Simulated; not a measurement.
System: AlCu$_{3}$.

Input

```
crystal:
  lattice:
    - [3.6614659592, 0.0, 0.0]
    - [0.0, 3.6614659592, 0.0]
    - [0.0, 0.0, 3.6614659592]
  atoms:
    - { symbol: Cu, position: [0.0, 0.5, 0.5] }
    - { symbol: Cu, position: [0.5, 0.0, 0.5] }
    - { symbol: Cu, position: [0.5, 0.5, 0.0] }
    - { symbol: Al, position: [0.0, 0.0, 0.0] }
hamiltonian:
  xc: lda
  pseudopotentials: { kind: paw }
kpoints:
  mp_grid: { grid: [7, 7, 7] }
scf:
  occupations: { method: fermi_dirac, width: 0.05 }
output:
  forces: true
  stress: true
  eigenvalues: true
  write_density: true
  write_potential: true
  elf: true
  volumetric_format: npy
```

Run with:

```sh
dft run input.yaml --threads 2 --pin off --max-ram 5632MiB --backend cpu --events-out ev --progress --plain --runs-dir out
```

Below, planes, directions and counts refer to the conventional cell (a = 3.66 Å, b = 3.66 Å, c = 3.66 Å, α = 90.00°, β = 90.00°, γ = 90.00°).

Space group Pm-3m; a cell that goes back to a database of computed crystals (as listed there, or changed since), not necessarily the ambient phase; computed pressure about −9 GPa in this cell.

Computed with Kohn-Sham DFT of a periodic cell, LDA, built-in PAW.

Predict the valence pseudo-density and electron localisation function between the atoms.

Answer. Al–Cu (2.59 Å): the density is about 0.26 e/Å³ at the midpoint; the ELF is about 0.40 at the midpoint.

Does the calculation make it a metal, or give it a gap?

Answer. It is gapless in this calculation (a metal or semimetal).

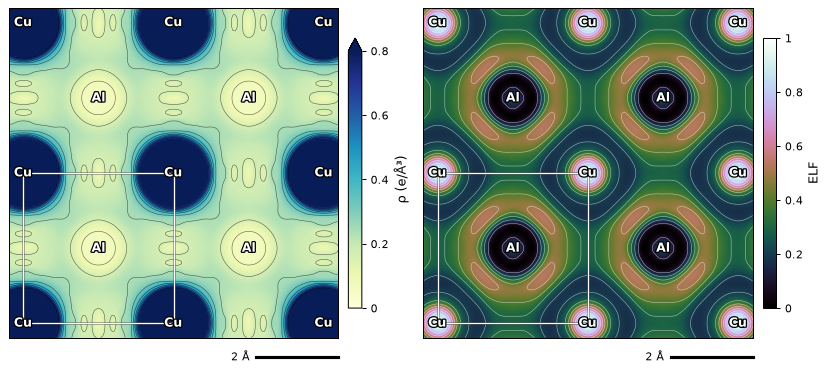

Computed valence pseudo-density and electron localisation function on the (100) plane of the conventional cell, in this order. 

In a PAW calculation such maps are meaningful between the atoms, not at the nuclei.

Timing: a run of the LDA single point behind this (4 atoms in its input) took 2.3 s (wall time) on 2 threads of Arm Neoverse V2, with a peak memory of 0.32 GiB. The host was shared, and the program was a development build.
